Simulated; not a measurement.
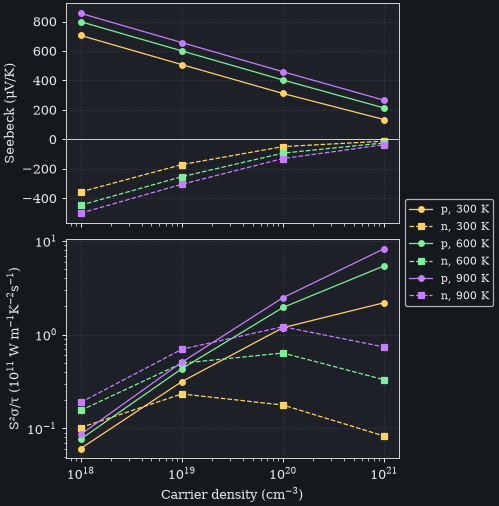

Seebeck coefficient and power factor over the relaxation time against doping (rigid bands, constant relaxation time).

The input:

```
crystal:
  lattice:
    - [0.0, 2.1070853429, 2.1070853429]
    - [2.1070853429, 0.0, 2.1070853429]
    - [2.1070853429, 2.1070853429, 0.0]
  atoms:
    - { symbol: Mg, position: [0.0, 0.0, 0.0] }
    - { symbol: O, position: [0.5, 0.5, 0.5] }
basis:
  ecutwfc: 420
kpoints:
  mp_grid: { grid: [10, 10, 10] }
hamiltonian:
  xc: pbesol
scf:
  occupations: { method: gaussian, width: 0.02 }
output:
  eigenvalues: true
  states_by_energy: {}
checkpoint:
  read: start.run
  write: ck
  compress: false
  write_wavefunctions: false
  write_every: 100000
```

Command:
```bash
dft run input.yaml --threads 1 --pin off --max-ram 3072MiB --backend cpu --events-out ev --progress --plain --runs-dir out
```

### What are the Seebeck coefficients at 300 K and 10¹⁹ cm⁻³, and what do they say about the bands?

At 300 K and 10¹⁹ cm⁻³ the Seebeck coefficient is 508 μV/K for holes and −171 μV/K for electrons; the larger size for holes shows the larger density-of-states mass of the valence band.

### How does the Seebeck coefficient move with doping and temperature?

At 300 K it goes from 706 to 134 μV/K for holes and from −357 to −12 μV/K for electrons between 10¹⁸ cm⁻³ and 10²¹ cm⁻³, so its size falls as carriers are added. At 10¹⁹ cm⁻³ the hole value goes from 508 to 657 μV/K on heating to 900 K.

The bands are interpolated from a finite k mesh, so the values are approximate.

Timing: the PBEsol single point behind this (2 atoms in its input) needed 76 s of wall time on one thread of Intel Xeon Platinum 8488C (Sapphire Rapids), with a peak memory of 0.89 GiB. The host was shared, and the program was a development build.
